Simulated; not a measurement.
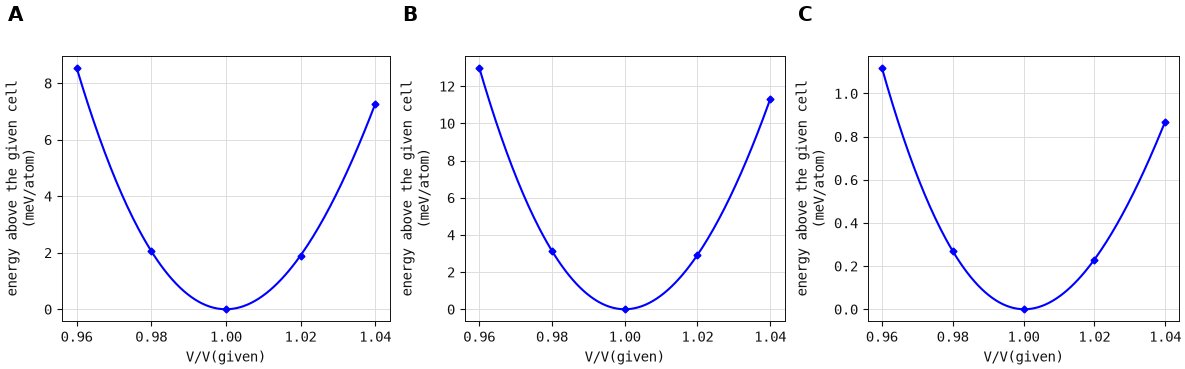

Each panel shows the energy above the given cell against V/V(given) for one of these solids: Cu₂S, Fm-3m (No. 225), 13.9 Å³/atom; SO₂, Aea2 (No. 41), 17.0 Å³/atom; SrHfN₂, R-3m (No. 166), 14.2 Å³/atom.

Computed with an electronic-structure code: plane-wave density functional theory, PAW datasets, Gaussian smearing 0.05 eV: equation of state, the given zero-pressure cell scaled in volume with shape and atoms relaxed (as far as symmetry leaves them free). Level: r2SCAN with rVV10, no spin polarisation. The state reached is without moments.

Which panel belongs to which solid?

Answer. A is Cu₂S (energy above the given cell from 0.00 meV/atom to 8.55 meV/atom); B is SrHfN₂ (energy above the given cell from 0.00 meV/atom to 13.00 meV/atom); C is SO₂ (energy above the given cell from 0.00 meV/atom to 1.12 meV/atom).

For SrHfN₂, limits of the calculation: no spin-orbit coupling, which matters for these elements.

Cost: 15 of the runs behind this (inputs of 3 to 6 atoms) took 2.2 to 42 s of wall time each (median 27 s), on 4 threads of Arm Neoverse V1. The hosts were shared, and the program was a development build.
